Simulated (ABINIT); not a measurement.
## Run report: Ta$_{2}$N, geometry relaxation (part 4 of 4)

Ta$_{2}$N (P-3m1, 3 atoms in the cell); Kohn-Sham DFT of a periodic cell, r2SCAN, JTH PAW PBE v2.0, no spin polarisation (ABINIT 10.8.3); cutoff 843.55 eV, 8×8×5 k-mesh, fermi-dirac of 0.05 eV. The structure derives from a Materials Project entry.

Geometry of the input (Å; fractional positions):
```
3.1129  0.0000  0.0000
-1.5564  2.6958  0.0000
0.0000  0.0000  4.8698
Ta 0.3333  0.6667  0.2547
Ta 0.6667  0.3333  0.7453
N  0.0000  0.0000  0.0000
```

**What the program printed, continued**
```
--- !ResultsGS
iteration_state: {dtset: 1, itime: 8, icycle: 1, }
comment   : Summary of ground state results
lattice_vectors:
- [  5.8411564,   0.0000000,   0.0000000, ]
- [ -2.9205782,   5.0585898,   0.0000000, ]
- [  0.0000000,   0.0000000,   9.1965218, ]
lattice_lengths: [   5.84116,    5.84116,    9.19652, ]
lattice_angles: [ 90.000,  90.000, 120.000, ] # degrees, (23, 13, 12)
lattice_volume:   2.7173895E+02
convergence: {deltae:  1.339E-11, res2:  8.761E-09, residm:  1.079E-05, diffor: null, }
etotal    :  -4.42744877E+01
entropy   :   0.00000000E+00
fermie    :   1.43757497E-01
cartesian_stress_tensor: # hartree/bohr^3
- [  6.81176580E-07,   0.00000000E+00,   0.00000000E+00, ]
- [  0.00000000E+00,   6.81178391E-07,   0.00000000E+00, ]
- [  0.00000000E+00,   0.00000000E+00,   1.78459363E-07, ]
pressure_GPa:  -1.5111E-02
xred      :
- [  3.3333E-01,   6.6667E-01,   2.5539E-01, Ta]
- [  6.6667E-01,   3.3333E-01,   7.4461E-01, Ta]
- [ -3.7387E-28,  -5.3527E-28,   0.0000E+00,  N]
cartesian_forces: # hartree/bohr
- [  9.83419968E-28,   1.41944446E-27,  -3.07343654E-05, ]
- [ -1.22927496E-27,  -1.56138890E-27,   3.07343654E-05, ]
- [  2.45854992E-28,   1.41944446E-28,   2.25875453E-21, ]
force_length_stats: {min:   2.25875453E-21, max:   3.07343654E-05, mean:   2.04895769E-05, }
...

 Integrated electronic density in atomic spheres:
 ------------------------------------------------
 Atom  Sphere_radius  Integrated_density
    1        2.41973         10.62913319
    2        2.41973         10.62913319
    3        1.20497          2.58640689

---OUTPUT-----------------------------------------------------------------------

 Cartesian coordinates (xcart) [bohr]
 -7.00202051326193E-16  3.37239320211327E+00  2.34867399571251E+00
  2.92057818462019E+00  1.68619660105663E+00  6.84784777230703E+00
 -6.20564683864671E-28 -2.70769991290302E-27  0.00000000000000E+00
 Reduced coordinates (xred)
  3.33333333333333E-01  6.66666666666667E-01  2.55387205615052E-01
  6.66666666666667E-01  3.33333333333333E-01  7.44612794384948E-01
 -3.73873907739513E-28 -5.35267736317792E-28  0.00000000000000E+00
 Cartesian forces (fcart) [Ha/bohr]; max,rms= 3.07344E-05 1.44883E-05 (free atoms)
  9.83419967944302E-28  1.41944445806725E-27 -3.07343653772140E-05
 -1.22927495993038E-27 -1.56138890387398E-27  3.07343653772139E-05
  2.45854991986075E-28  1.41944445806725E-28  2.25875452601147E-21
 Gradient of E wrt nuclear positions in reduced coordinates (gred)
 -5.74430980939602E-27 -4.30823235704702E-27  2.82649260217814E-04
  7.18038726174503E-27  4.30823235704702E-27 -2.82649260217814E-04
 -1.43607745234901E-27  3.45513952316447E-43 -2.07726851670771E-20
 Scale of Primitive Cell (acell) [bohr]
  5.84115636924038E+00  5.84115636918015E+00  9.19652176801953E+00
 Real space primitive translations (rprimd) [bohr]
  5.84115636924038E+00  0.00000000000000E+00  0.00000000000000E+00
 -2.92057818462019E+00  5.05858980316990E+00  0.00000000000000E+00
  0.00000000000000E+00  0.00000000000000E+00  9.19652176801953E+00
 Unitary Cell Volume (ucvol) [Bohr^3]=  2.71738954395653E+02
 Angles (23,13,12)= [degrees]
  9.00000000000000E+01  9.00000000000000E+01  1.20000000000341E+02
 Lengths [Bohr]
  5.84115636924038E+00  5.84115636918015E+00  9.19652176801953E+00
 Stress tensor in cartesian coordinates (strten) [Ha/bohr^3]
  6.81176580308307E-07  0.00000000000000E+00  0.00000000000000E+00
  0.00000000000000E+00  6.81178391470638E-07  0.00000000000000E+00
  0.00000000000000E+00  0.00000000000000E+00  1.78459363148198E-07
 Total energy (etotal) [Ha]= -4.42744876508282E+01

 Difference of energy with previous step (new-old):
           Absolute (Ha)=-2.54959E-08
           Relative     =-5.75859E-10

--- Iteration: ( 9/60) Internal Cycle: (1/1)
--------------------------------------------------------------------------------

---SELF-CONSISTENT-FIELD CONVERGENCE--------------------------------------------

--- !BeginCycle
iteration_state: {dtset: 1, itime: 9, icycle: 1, }
solver: {iscf: 17, nstep: 100, nline: 4, wfoptalg: 10, }
tolerances: {tolvrs: 1.00E-07, }
...

     iter   Etot(hartree)      deltaE(h)  residm     nres2
 ETOT  1  -44.274487629194    -4.427E+01 2.475E-02 1.225E-05
 ETOT  2  -44.274487669656    -4.046E-08 1.045E-04 3.437E-06
 ETOT  3  -44.274487658968     1.069E-08 6.148E-06 1.494E-07
 ETOT  4  -44.274487660478    -1.511E-09 1.139E-05 2.597E-08

 At SCF step    4       nres2   =  2.60E-08 < tolvrs=  1.00E-07 =>converged.

Result for kinetic energy density :

--------------------------------------------------------------------------------
 Total kinetic energy density [Ha/Bohr^3]
)     Maximum=    2.6698E+00  at reduced coord.    0.0000    0.0000    0.0000
)     Minimum=    6.1721E-03  at reduced coord.    0.0000    0.0000    0.5000
   Integrated=    1.7850E+01
--------------------------------------------------------------------------------

 Cartesian components of stress tensor (hartree/bohr^3)
  sigma(1 1)=  1.91476567E-07  sigma(3 2)=  0.00000000E+00
  sigma(2 2)=  1.91478378E-07  sigma(3 1)=  0.00000000E+00
  sigma(3 3)=  1.15208255E-07  sigma(2 1)=  0.00000000E+00

--- !ResultsGS
iteration_state: {dtset: 1, itime: 9, icycle: 1, }
comment   : Summary of ground state results
lattice_vectors:
- [  5.8409919,   0.0000000,   0.0000000, ]
- [ -2.9204959,   5.0584474,   0.0000000, ]
- [  0.0000000,   0.0000000,   9.1967787, ]
lattice_lengths: [   5.84099,    5.84099,    9.19678, ]
lattice_angles: [ 90.000,  90.000, 120.000, ] # degrees, (23, 13, 12)
lattice_volume:   2.7173124E+02
convergence: {deltae: -1.511E-09, res2:  2.597E-08, residm:  1.139E-05, diffor: null, }
etotal    :  -4.42744877E+01
entropy   :   0.00000000E+00
fermie    :   1.43764729E-01
cartesian_stress_tensor: # hartree/bohr^3
- [  1.91476567E-07,   0.00000000E+00,   0.00000000E+00, ]
- [  0.00000000E+00,   1.91478378E-07,   0.00000000E+00, ]
- [  0.00000000E+00,   0.00000000E+00,   1.15208255E-07, ]
pressure_GPa:  -4.8855E-03
xred      :
- [  3.3333E-01,   6.6667E-01,   2.5538E-01, Ta]
- [  6.6667E-01,   3.3333E-01,   7.4462E-01, Ta]
- [ -2.9739E-28,  -5.3797E-28,   5.4043E-22,  N]
cartesian_forces: # hartree/bohr
- [  2.45861915E-28,  -1.84532976E-27,  -9.31211820E-06, ]
- [ -4.91723830E-28,   1.13558754E-27,   9.31211820E-06, ]
- [  2.45861915E-28,   7.09742215E-28,  -0.00000000E+00, ]
force_length_stats: {min:   7.51120558E-28, max:   9.31211820E-06, mean:   6.20807880E-06, }
...

 Integrated electronic density in atomic spheres:
 ------------------------------------------------
 Atom  Sphere_radius  Integrated_density
    1        2.41973         10.62910782
    2        2.41973         10.62910782
    3        1.20497          2.58638918

---OUTPUT-----------------------------------------------------------------------

 Cartesian coordinates (xcart) [bohr]
 -2.56109797978704E-16  3.37229823935249E+00  2.34867383711914E+00
  2.92049594445694E+00  1.68614911967624E+00  6.84810483168018E+00
 -1.65902666818934E-28 -2.72131171078408E-27  4.97025143784322E-21
 Reduced coordinates (xred)
  3.33333333333333E-01  6.66666666666667E-01  2.55380054440929E-01
  6.66666666666667E-01  3.33333333333333E-01  7.44619945559071E-01
 -2.97390023586149E-28 -5.37973713599462E-28  5.40433951586236E-22
 Cartesian forces (fcart) [Ha/bohr]; max,rms= 9.31212E-06 4.38977E-06 (free atoms)
  2.45861915178253E-28 -1.84532975787671E-27 -9.31211819651857E-06
 -4.91723830356506E-28  1.13558754330874E-27  9.31211819651857E-06
  2.45861915178253E-28  7.09742214567964E-28 -0.00000000000000E+00
 Gradient of E wrt nuclear positions in reduced coordinates (gred)
 -1.43607745234901E-27  1.00525421664430E-26  8.56414899910801E-05
  2.87215490469801E-27 -7.18038726174503E-27 -8.56414899910801E-05
 -1.43607745234901E-27 -2.87215490469801E-27 -0.00000000000000E+00
 Scale of Primitive Cell (acell) [bohr]
  5.84099188891387E+00  5.84099188885365E+00  9.19677866879933E+00
 Real space primitive translations (rprimd) [bohr]
  5.84099188891387E+00  0.00000000000000E+00  0.00000000000000E+00
 -2.92049594445694E+00  5.05844735902873E+00  0.00000000000000E+00
  0.00000000000000E+00  0.00000000000000E+00  9.19677866879933E+00
 Unitary Cell Volume (ucvol) [Bohr^3]=  2.71731241371075E+02
 Angles (23,13,12)= [degrees]
  9.00000000000000E+01  9.00000000000000E+01  1.20000000000341E+02
 Lengths [Bohr]
  5.84099188891387E+00  5.84099188885365E+00  9.19677866879933E+00
 Stress tensor in cartesian coordinates (strten) [Ha/bohr^3]
  1.91476566546722E-07  0.00000000000000E+00  0.00000000000000E+00
  0.00000000000000E+00  1.91478377820076E-07  0.00000000000000E+00
  0.00000000000000E+00  0.00000000000000E+00  1.15208254686250E-07
 Total energy (etotal) [Ha]= -4.42744876604783E+01

 Difference of energy with previous step (new-old):
           Absolute (Ha)=-9.65011E-09
           Relative     =-2.17961E-10

 At Broyd/MD step   9, gradients are converged :
  max grad (force/stress) = 1.9148E-05 < tolmxf= 5.0000E-05 ha/bohr (free atoms)

================================================================================

 ----iterations are completed or convergence reached----

 Mean square residual over all n,k,spin=   18.652E-09; max=  11.394E-06
 reduced coordinates (array xred) for    3 atoms
       0.333333333333      0.666666666667      0.255380054441
       0.666666666667      0.333333333333      0.744619945559
      -0.000000000000     -0.000000000000      0.000000000000
 rms dE/dt=  4.0372E-05; max dE/dt=  8.5641E-05; dE/dt below (all hartree)
    1       0.000000000000      0.000000000000      0.000085641490
    2       0.000000000000     -0.000000000000     -0.000085641490
    3       0.000000000000      0.000000000000      0.000000000000

 cartesian coordinates (angstrom) at end:
    1     -0.00000000000000     1.78454337542299     1.24286466960438
    2      1.54545989729279     0.89227168771150     3.62386101234141
    3     -0.00000000000000    -0.00000000000000     0.00000000000000

 cartesian forces (hartree/bohr) at end:
    1      0.00000000000000    -0.00000000000000    -0.00000931211820
    2     -0.00000000000000     0.00000000000000     0.00000931211820
    3      0.00000000000000     0.00000000000000    -0.00000000000000
 frms,max,avg= 4.3897746E-06 9.3121182E-06   0.000E+00  0.000E+00  0.000E+00 h/b

 cartesian forces (eV/Angstrom) at end:
    1      0.00000000000000    -0.00000000000000    -0.00047884837057
    2     -0.00000000000000     0.00000000000000     0.00047884837057
    3      0.00000000000000     0.00000000000000    -0.00000000000000
 frms,max,avg= 2.2573129E-04 4.7884837E-04   0.000E+00  0.000E+00  0.000E+00 e/A
 length scales=  5.840991888914  5.840991888854  9.196778668799 bohr
              =  3.090919794586  3.090919794554  4.866725681946 angstroms
 Fermi (or HOMO) energy (hartree) =   0.14376   Average Vxc (hartree)=  -0.49945
 Eigenvalues (hartree) for nkpt=  40  k points:
 kpt#   1, nband= 20, wtk=  0.00313, kpt=  0.0000  0.0000  0.0000 (reduced coord)
  -2.45396   -2.45075   -1.21791   -1.18858   -1.18858   -1.18383   -1.18383   -1.17986
  -0.54028   -0.18217   -0.09199   -0.09199   -0.05448    0.11793    0.13601    0.13601
   0.14989    0.15859    0.15859    0.18832
      occupation numbers for kpt#   1
   2.00000    2.00000    2.00000    2.00000    2.00000    2.00000    2.00000    2.00000
   2.00000    2.00000    2.00000    2.00000    2.00000    2.00000    1.97110    1.97110
   0.06902    0.00063    0.00063    0.00000
 prteigrs : prtvol=0 or 1, do not print more k-points.

--- !EnergyTerms
iteration_state     : {dtset: 1, itime: 9, icycle: 1, }
comment             : Components of total free energy in Hartree
kinetic             :  1.78496376432374E+01
hartree             :  1.73169089970878E+01
xc                  : -1.78180206276159E+01
Ewald energy        : -1.09052196380482E+02
psp_core            :  1.79009903690362E+01
local_psp           : -2.17176179698288E+01
PAW spherical_terms :  5.12461063438760E+01
internal            : -4.42741916246889E+01
'-kT*entropy'       : -3.19968138397070E-04
total_energy        : -4.42745115928273E+01
total_energy_eV     : -1.20477083580459E+03
...

--- !EnergyTermsDC
iteration_state     : {dtset: 1, itime: 9, icycle: 1, }
comment             : '"Double-counting" decomposition of free energy'
band_energy         : -2.56329474044156E+01
Ewald energy        : -1.09052196380482E+02
psp_core            :  1.79009903690362E+01
xc_dc               : -2.37404039821178E+01
PAW spherical_terms :  9.62503897056390E+01
internal            : -4.42741676923399E+01
'-kT*entropy'       : -3.19968138397070E-04
total_energy_dc     : -4.42744876604783E+01
total_energy_dc_eV  : -1.20477018457220E+03
...

--- !EnergyTermsWithPAWCore
iteration_state     : {dtset: 1, itime: 9, icycle: 1, }
comment             : 'Components of total free energy, including PAW core contributions'
Total energy        : -3.12656477989746E+04
Total energy DC     : -3.12656477750423E+04
Total energy (eV)   : -8.50781618488704E+05
Total energy DC (eV): -8.50781617837472E+05
...

 rms coord change=  3.1540E-04   atom, delta coord (reduced):
     1        0.000000000000      0.000000000000      0.000669054441
     2        0.000000000000      0.000000000000     -0.000669054441
     3       -0.000000000000     -0.000000000000      0.000000000000

 Cartesian components of stress tensor (hartree/bohr^3)
  sigma(1 1)=  1.91476567E-07  sigma(3 2)=  0.00000000E+00
  sigma(2 2)=  1.91478378E-07  sigma(3 1)=  0.00000000E+00
  sigma(3 3)=  1.15208255E-07  sigma(2 1)=  0.00000000E+00

-Cartesian components of stress tensor (GPa)         [Pressure= -4.8855E-03 GPa]
- sigma(1 1)=  5.63343508E-03  sigma(3 2)=  0.00000000E+00
- sigma(2 2)=  5.63348837E-03  sigma(3 1)=  0.00000000E+00
- sigma(3 3)=  3.38954388E-03  sigma(2 1)=  0.00000000E+00

== END DATASET(S) ==============================================================
================================================================================

 -outvars: echo values of variables after computation  --------
            acell      5.8409918889E+00  5.8409918889E+00  9.1967786688E+00 Bohr
           etotal     -4.4274487660E+01
            fcart      2.4586191518E-28 -1.8453297579E-27 -9.3121181965E-06
                      -4.9172383036E-28  1.1355875433E-27  9.3121181965E-06
                       2.4586191518E-28  7.0974221457E-28 -0.0000000000E+00
            rprim      1.0000000000E+00  0.0000000000E+00  0.0000000000E+00
                      -5.0000000001E-01  8.6602540378E-01  0.0000000000E+00
                       0.0000000000E+00  0.0000000000E+00  1.0000000000E+00
           strten      1.9147656655E-07  1.9147837782E-07  1.1520825469E-07
                       0.0000000000E+00  0.0000000000E+00  0.0000000000E+00
           xangst     -1.3552746849E-16  1.7845433754E+00  1.2428646696E+00
                       1.5454598973E+00  8.9227168771E-01  3.6238610123E+00
                      -8.7791910449E-29 -1.4400561401E-27  2.6301437916E-21
             xred      3.3333333333E-01  6.6666666667E-01  2.5538005444E-01
                       6.6666666667E-01  3.3333333333E-01  7.4461994556E-01
                      -2.9739002359E-28 -5.3797371360E-28  5.4043395159E-22
 Calculation completed.
```

**Trajectory as extended XYZ (Å, eV, eV/Å), 9 frames, from step=0 to step=8**
```
3
Lattice="3.1129 0.0000 0.0000 -1.5564 2.6958 0.0000 0.0000 0.0000 4.8698" Properties=species:S:1:pos:R:3:forces:R:3 step=0 energy=-1204.75881
Ta    0.0000    1.7972    1.2404    0.0000   0.0000  -0.0139
Ta    1.5564    0.8986    3.6294    0.0000   0.0000   0.0139
N     0.0000    0.0000    0.0000    0.0000   0.0000   0.0000
3
Lattice="3.0986 0.0000 0.0000 -1.5493 2.6835 0.0000 0.0000 0.0000 4.8536" Properties=species:S:1:pos:R:3:forces:R:3 step=1 energy=-1204.76893
Ta    0.0000    1.7890    1.2361    0.0000   0.0000   0.0747
Ta    1.5493    0.8945    3.6175    0.0000   0.0000  -0.0747
N     0.0000    0.0000    0.0000    0.0000   0.0000   0.0000
3
Lattice="3.0951 0.0000 0.0000 -1.5475 2.6804 0.0000 0.0000 0.0000 4.8542" Properties=species:S:1:pos:R:3:forces:R:3 step=2 energy=-1204.77004
Ta    0.0000    1.7869    1.2372    0.0000   0.0000   0.0676
Ta    1.5475    0.8935    3.6170    0.0000   0.0000  -0.0676
N     0.0000    0.0000    0.0000    0.0000   0.0000   0.0000
3
Lattice="3.0922 0.0000 0.0000 -1.5461 2.6779 0.0000 0.0000 0.0000 4.8588" Properties=species:S:1:pos:R:3:forces:R:3 step=3 energy=-1204.77037
Ta    0.0000    1.7853    1.2398    0.0000   0.0000   0.0328
Ta    1.5461    0.8926    3.6190    0.0000   0.0000  -0.0328
N     0.0000    0.0000    0.0000    0.0000   0.0000   0.0000
3
Lattice="3.0908 0.0000 0.0000 -1.5454 2.6767 0.0000 0.0000 0.0000 4.8643" Properties=species:S:1:pos:R:3:forces:R:3 step=4 energy=-1204.77017
Ta    0.0000    1.7845    1.2424    0.0000   0.0000  -0.0022
Ta    1.5454    0.8922    3.6219    0.0000   0.0000   0.0022
N     0.0000    0.0000    0.0000    0.0000   0.0000   0.0000
3
Lattice="3.0910 0.0000 0.0000 -1.5455 2.6768 0.0000 0.0000 0.0000 4.8658" Properties=species:S:1:pos:R:3:forces:R:3 step=5 energy=-1204.77018
Ta    0.0000    1.7846    1.2429    0.0000   0.0000  -0.0070
Ta    1.5455    0.8923    3.6230    0.0000   0.0000   0.0070
N     0.0000    0.0000    0.0000    0.0000   0.0000   0.0000
3
Lattice="3.0911 0.0000 0.0000 -1.5455 2.6769 0.0000 0.0000 0.0000 4.8663" Properties=species:S:1:pos:R:3:forces:R:3 step=6 energy=-1204.77018
Ta    0.0000    1.7846    1.2429    0.0000   0.0000  -0.0043
Ta    1.5455    0.8923    3.6234    0.0000   0.0000   0.0043
N     0.0000    0.0000    0.0000    0.0000   0.0000   0.0000
3
Lattice="3.0910 0.0000 0.0000 -1.5455 2.6769 0.0000 0.0000 0.0000 4.8666" Properties=species:S:1:pos:R:3:forces:R:3 step=7 energy=-1204.77018
Ta    0.0000    1.7846    1.2429    0.0000   0.0000  -0.0016
Ta    1.5455    0.8923    3.6237    0.0000   0.0000   0.0016
N     0.0000    0.0000    0.0000    0.0000   0.0000   0.0000
3
Lattice="3.0909 0.0000 0.0000 -1.5455 2.6768 0.0000 0.0000 0.0000 4.8667" Properties=species:S:1:pos:R:3:forces:R:3 step=8 energy=-1204.77019
Ta    0.0000    1.7845    1.2429    0.0000   0.0000  -0.0005
Ta    1.5455    0.8923    3.6239    0.0000   0.0000   0.0005
N     0.0000    0.0000    0.0000    0.0000   0.0000   0.0000
```

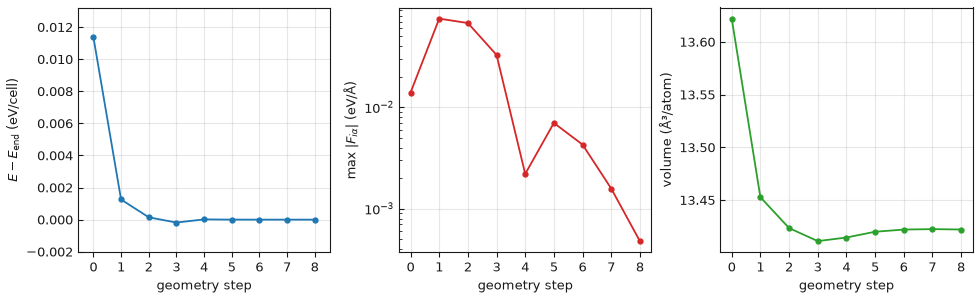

Fig. 1: Progress of the relaxation, step by step (steps are counted from 0).

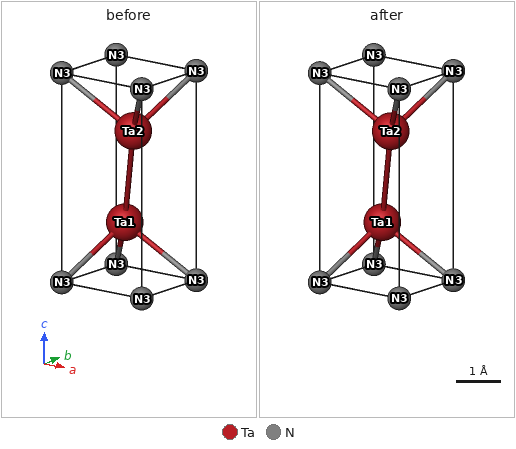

Fig. 2: Before (left) and after (right) the relaxation, at one scale (ball-and-stick view of the cell of the calculation, seen slightly off an axis). The energy falls by 11.4 meV per cell of the calculation in 8 geometry steps. The largest force component goes from 0.014 to 0.00048 eV/Å. The atoms keep their places relative to the cell (all moves are under 0.005 Å). Cell: a = b 3.113 → 3.091 Å (−0.7 %), c 4.870 → 4.867 Å (−0.1 %). Volume −1.5 %. Distances before and after: Ta1–Ta1 3.113 → 3.091 Å, Ta1–Ta2 2.990 → 2.976 Å, Ta1–N3 2.184 → 2.175 Å. The space group stays P-3m1 (No. 164). (Atoms are counted from 1 in the order of the input.)

The command was `mpirun --bind-to none -np 4 abinit run.abi > log 2>&1`.
